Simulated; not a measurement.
## Yb: 7 runs along one coordinate

System: Yb (1 atom in the cell).
Method: Kohn-Sham DFT of a periodic cell, PBE, all-electron LAPW, scalar-relativistic, spin-polarised.

The 7 runs differ only in the geometry, by an even scaling of the cell at fixed fractional positions. The structure derives from an entry of the Crystallography Open Database.

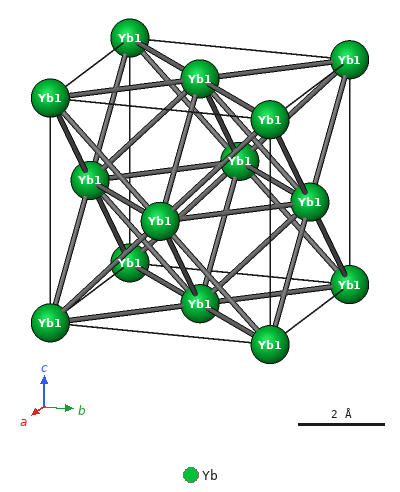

Figure 1. The structure of run 4 (ball-and-stick view of the cell 4 times as large as that of the calculation, set on its symmetry axes, seen slightly off an axis; atoms are numbered from 1 in the order of the input).

**Input of run 4**
```yaml
crystal:
  lattice:
    - [0.0, 2.7431, 2.7431]
    - [2.7431, 0.0, 2.7431]
    - [2.7431, 2.7431, 0.0]
  atoms:
    - { symbol: Yb, position: [0.0, 0.0, 0.0], spin: 1.0 }
kpoints:
  mp_grid: { grid: [8, 8, 8] }
scf:
  occupations: { method: fermi_dirac, width: 0.05 }
hamiltonian:
  xc: pbe
  pseudopotentials: { kind: all_electron, lapw: { basis_error: 0.0005 } }
magnetization:
  spin_polarized: true
output:
  forces: true
  stress: true
  eigenvalues: true
```

Command:
```bash
dft run input.yaml --threads 2 --pin off --max-ram 5120MiB --backend cpu --events-out ev --progress --plain --runs-dir out
```

Run 6 differs from it as follows:
```diff
-    - [0.0, 2.7431, 2.7431]
-    - [2.7431, 0.0, 2.7431]
-    - [2.7431, 2.7431, 0.0]
+    - [0.0, 2.7791975606, 2.7791975606]
+    - [2.7791975606, 0.0, 2.7791975606]
+    - [2.7791975606, 2.7791975606, 0.0]
```

**Results, with one run withheld**

| run | volume per atom (Å³) | free energy per atom, from the lowest run given (meV) | pressure (GPa) |
| --- | --- | --- | --- |
| 1 | 38.805 | 0.00 | −1.39 |
| 2 | 39.630 | 7.87 | −1.66 |
| 3 | 40.456 | 17.09 | −1.91 |
| 4 | 41.281 | 27.51 | −2.13 |
| 5 | 42.107 | 39.03 | −2.33 |
| 6 | 42.933 | ? | ? |
| 7 | 43.758 | 64.86 | −2.67 |

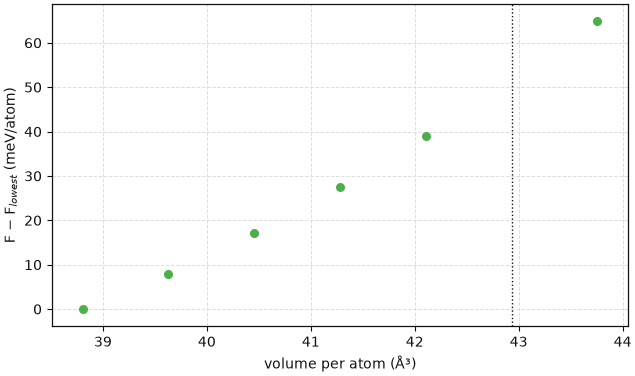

Figure 2. Free energy per atom of the runs given; the dotted line marks run 6.

What should run 6 give?

A cubic polynomial in V^(−2/3) (the Birch–Murnaghan form), fitted to the 6 runs given, misses them by under 0.01 meV per atom. With x = V^(−2/3) − 0.08417 Å⁻², it reads F = 23.206 − 9322.5 x + 5.803e+05 x² − 8.5977e+05 x³ (meV per atom). At run 6 it gives 51.52 meV per atom, and the run itself gives 51.51. The slope of the fit gives a pressure −dF/dV of −2.51 GPa there, and the run prints −2.51 GPa. The fit has no minimum inside this range.

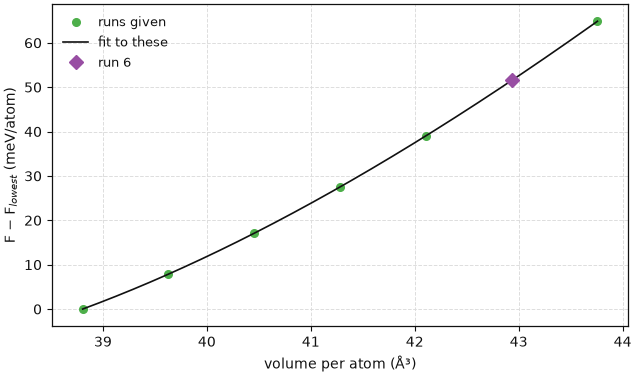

Figure 3. The fit and the withheld run.

**Output, shortened to warnings, some set-up lines, iterations and results (run 6)**
```
WARN: the starting moments were not kept: the SCF closed with an absolute magnetisation of 1.3e-5 μB, where they sum to 1 μB in size (1 site). That is at most 0.1 of that sum. Measured as dr2_m measures the in/out step, that magnetisation stands 1.1e-11 eV from none, at or under the dr2_threshold of 1.0e-7 eV: it is no larger than a step whose dr2_m would equal this threshold. The system may hold …
Basis set: ecut = 178.16461385812906 eV, 259 PW (Γ), exchange–correlation at level 2
Symmetry: 48 space group operations
k-points: 29 of 512
Initial density: superposition of atomic densities (chi_scale 0.1, normalization cell)
[...]
SCF iter   1: F=—  HF=-382545.080447 eV  |F-HF|=—  |Δ(HF+E_count)|=         —  Δρ=3.23e-2 (↑1.93e-2 ↓3.23e-2)  dr2=5.58e-1  dr2_m=1.58e-1  M=2.496 μB ∫|m|=2.496 μB  β_m=1.00  …
SCF iter   2: F=—  HF=-382562.025692 eV  |F-HF|=—  |Δ(HF+E_count)|=    1.69e1  Δρ=3.45e-2 (↑2.99e-2 ↓3.45e-2)  dr2=3.30e-2  dr2_m=4.01e-1  M=0.085 μB ∫|m|=0.108 μB  β_m=0.30  …
SCF iter   3: F=—  HF=-382547.338763 eV  |F-HF|=—  |Δ(HF+E_count)|=    1.47e1  Δρ=2.47e-2 (↑2.18e-2 ↓2.47e-2)  dr2=1.27e-2  dr2_m=2.09e-1  M=0.028 μB ∫|m|=0.091 μB  β_m=0.30  …
SCF iter   4: F=—  HF=-382543.657417 eV  |F-HF|=—  |Δ(HF+E_count)|=    3.68e0  Δρ=1.71e-2 (↑1.56e-2 ↓1.71e-2)  dr2=5.24e-3  dr2_m=1.03e-1  M=0.022 μB ∫|m|=0.086 μB  β_m=0.30  …
SCF iter   5: F=—  HF=-382543.170826 eV  |F-HF|=—  |Δ(HF+E_count)|=   4.87e-1  Δρ=1.17e-2 (↑1.11e-2 ↓1.17e-2)  dr2=3.15e-3  dr2_m=5.07e-2  M=0.020 μB ∫|m|=0.078 μB  β_m=0.30  …
[... 18 lines ...]
SCF iter  24: F=—  HF=-382543.100521 eV  |F-HF|=—  |Δ(HF+E_count)|=   1.55e-7  Δρ=3.30e-6 (↑2.89e-6 ↓3.30e-6)  dr2=1.25e-8  dr2_m=1.68e-9  M=-0.000 μB ∫|m|=0.000 μB  β_m=0.97 …
SCF iter  25: F=-382543.100521 eV  HF=-382543.100521 eV  |F-HF|=2.97e-9  |Δ(HF+E_count)|=   4.18e-8  Δρ=5.53e-7 (↑4.44e-7 ↓5.53e-7)  dr2=6.44e-11  dr2_m=8.83e-11  M=-0.000 μB …
SCF iter  26: F=-382543.100521 eV  HF=-382543.100521 eV  |F-HF|=5.82e-11  |Δ(HF+E_count)|=  9.31e-10  Δρ=2.50e-7 (↑1.78e-7 ↓2.50e-7)  dr2=1.86e-11  dr2_m=1.57e-11  M=-0.000 …
SCF iter  27: F=-382543.100521 eV  HF=-382543.100521 eV  |F-HF|=1.75e-10  |Δ(HF+E_count)|=  2.33e-10  Δρ=1.33e-7 (↑6.92e-8 ↓1.33e-7)  dr2=6.98e-12  dr2_m=3.55e-12  M=-0.000 …
SCF 1 converged in 27 iterations: F = -382543.100521 eV  dr2 = 6.98e-12
WARN: the starting moments were not kept: the SCF closed with an absolute magnetisation of 1.3e-5 μB, where they sum to 1 μB in size (1 site). That is at most 0.1 of that sum. Measured as dr2_m measures the in/out step, that magnetisation stands 1.1e-11 eV from none, at or under the dr2_threshold …
SCF converged after 27 iterations
Magnetization: -0.0000 μB (17.0000 up, 17.0000 down)
Absolute magnetization: 0.0000 μB (∫|ρ↑−ρ↓|)
Spin contamination: 0.0000 ħ² per cell (⟨S²⟩ above its minimum at these occupations)
Per-site moments (μB) at R_I (Å): [(-3.966070302396929e-6, 1.9651894120737599)]
Free energy (F): -382543.100521 eV
Harris-Foulkes:  -382543.100521 eV  (|F-HF|=1.75e-10)
Internal energy: -382543.086305 eV  (E = F + TS)
E sigma→0 (E₀):  -382543.093413 eV
Entropy (-TS):   -0.014216 eV (-14.216 meV/atom)
Fermi energy:    9.637223 eV
--- Per-component energies (eV) ---
  E_band       = -1680.249225
  E_kinetic    = 423005.860725
  E_xc         = -8002.484210
  E_electrostatic = -797546.462820  (all electrons and nuclei)
  E_smearing   = -0.014216  (= −TS)
  E_closure    = 0.000000  (closes the sum)
  E_atoms      = -382541.444210  (free atoms, spherical and without spin; not in F)
  Σ components = -382543.100521   (vs F -382543.100521, Δ=0.00e0)
[...]
```

Warnings of the run: starting moments were lost or changed. Points of doubt noted for this run: open f shell may end high.

Time and hardware: 7 timed runs behind this (PBE single point) took 7.2 to 7.9 s of wall time each (median 7.7 s), on 2 threads of Intel Xeon 6975P-C (Granite Rapids). The hosts were shared with other jobs. The program was a development build.
